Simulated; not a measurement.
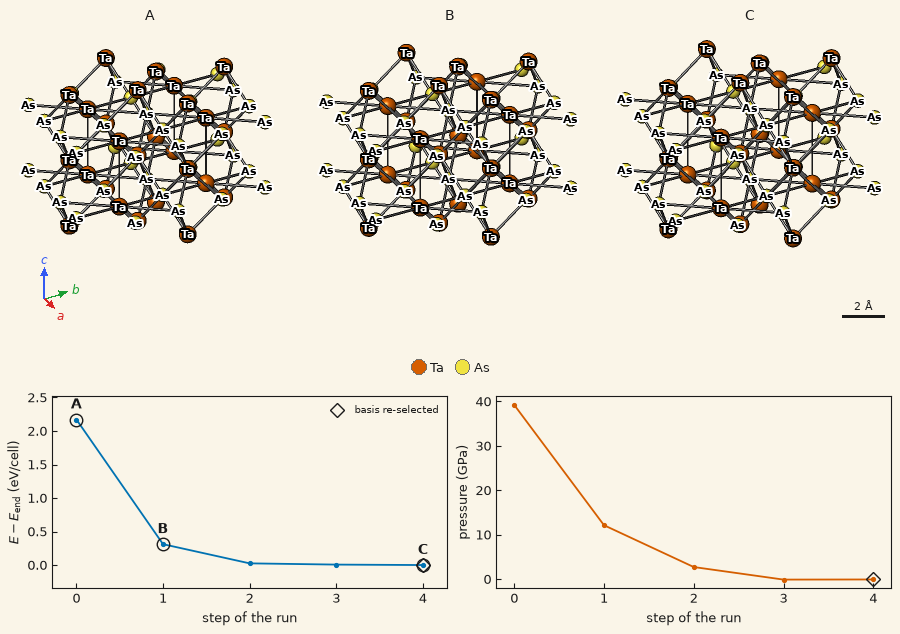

Frames of a relaxation of solid TaAs (a generated structure, set up in P6/mmm) (coarse preliminary run), marked on the history of the run. A ball-and-stick model of the cell of the calculation, seen slightly off an axis.

Case: N → As on all its sites, cell and atoms relaxed.

All numbers below come from an electronic-structure code, DFT r2SCAN, scalar-relativistic, plane waves, PAW. (plane-wave cutoff 500 eV; k-point mesh 6 × 6 × 6; occupations gaussian; smearing width 0.1 eV; no spin polarisation; cell and atoms relaxed; force threshold 0.05 eV/Å; at most 60 steps)

What happens along the run?

No atom moves by more than 0.005 Å relative to the cell. Cell: a = b 5.920 → 6.237 Å (+5.4 %), c 3.282 → 3.550 Å (+8.2 %). Volume +20.1 %. Among the contacts that change: Ta–Ta 3.282 → 3.550 Å, As–Ta 2.369 → 2.528 Å, As–Ta 2.960 → 3.119 Å. The space group stays P6/mmm (No. 191). After 3 accepted moves (4 points after the start) the energy has fallen by 2.171 eV per cell of the calculation. All forces vanish by symmetry, so only the cell relaxes. Pressure: 39.21 GPa at the start and −0.08 GPa at the end. At 1 point the geometry stayed and the basis and grid were re-selected for the new cell (energy shift of 6.8 meV per cell of the calculation at most each time). The run took 90 s on 1 thread of Intel(R) Xeon(R) Platinum 8259CL CPU @ 2.50GHz (Skylake/Cascade Lake), on a shared host, peak memory 0.81 GiB. Energy changes below include the shifts from bases selected anew. From step 0 to 1: volume +11.7 %, energy −1.860 eV per cell of the calculation. From step 1 to 4: volume +7.5 %, energy −0.311 eV per cell of the calculation.
